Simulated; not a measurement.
```yaml
crystal:
  lattice:
    - [4.09720, 0.00000, 0.00000]
    - [0.00000, 4.09720, 0.00000]
    - [0.00000, 0.00000, 8.07780]
  atoms:
    - { symbol: Ta, position: [0.00000, 0.00000, 0.50000] }
    - { symbol: Ta, position: [0.50000, 0.50000, 0.00000] }
    - { symbol: Al, position: [0.00000, 0.00000, 0.00000] }
    - { symbol: Al, position: [0.50000, 0.50000, 0.50000] }
    - { symbol: Al, position: [0.00000, 0.50000, 0.25000] }
    - { symbol: Al, position: [0.50000, 0.00000, 0.75000] }
    - { symbol: Al, position: [0.50000, 0.00000, 0.25000] }
    - { symbol: Al, position: [0.00000, 0.50000, 0.75000] }
```

Space group I4/mmm; computed pressure about −9 GPa in this cell.

Method: DFT PBEsol, scalar-relativistic, plane waves, PAW.

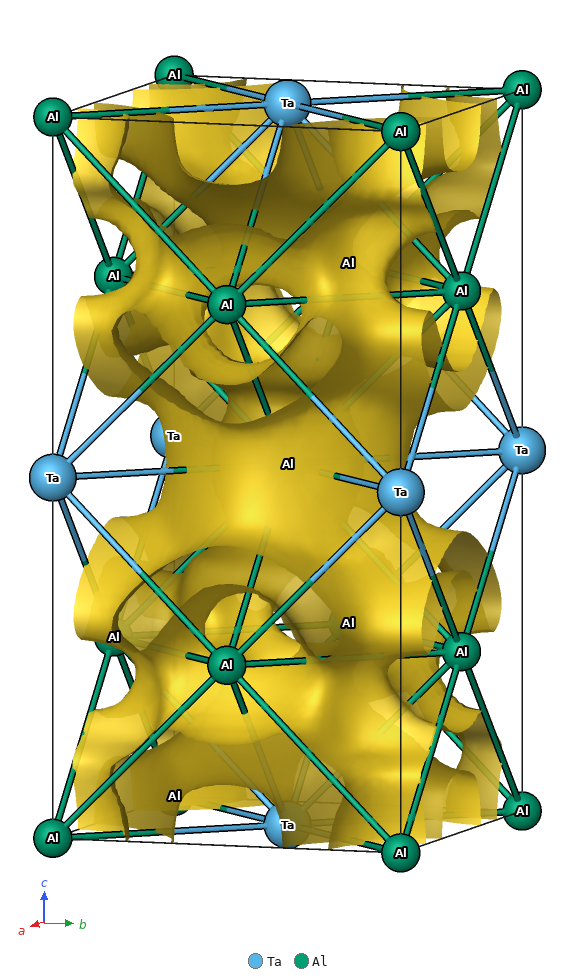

TaAl3. Isosurface of the electron localisation function at 0.55 (yellow), seen slightly off an axis. Core shells and regions of very low density are left out. Sticks mark near contacts.

In a PAW calculation such maps are meaningful between the atoms, not at the nuclei.

> Describe the localisation domains.

The surface consists of one network that runs through the whole crystal, counted in one cell of 8 atoms. Any copies at cell faces, edges or corners count once. Along the contacts the grid gives the following. Ta–Al (2.88 Å): the ELF is about 0.45 at the midpoint. Al–Al (2.88 Å): the ELF is about 0.55 at the midpoint.

> Does the calculation give a band gap?

It has no gap at the Fermi level in this calculation.

The PBEsol single point behind this (4 atoms in its input) needed 9.2 s (wall time) on 2 threads of Arm Neoverse V2, with a peak memory of 0.49 GiB. Command: `dft run input.yaml --threads 2 --pin off --max-ram 4096MiB --backend cpu --events-out ev --progress --plain --runs-dir out`. The host was shared, and the program was a development build.
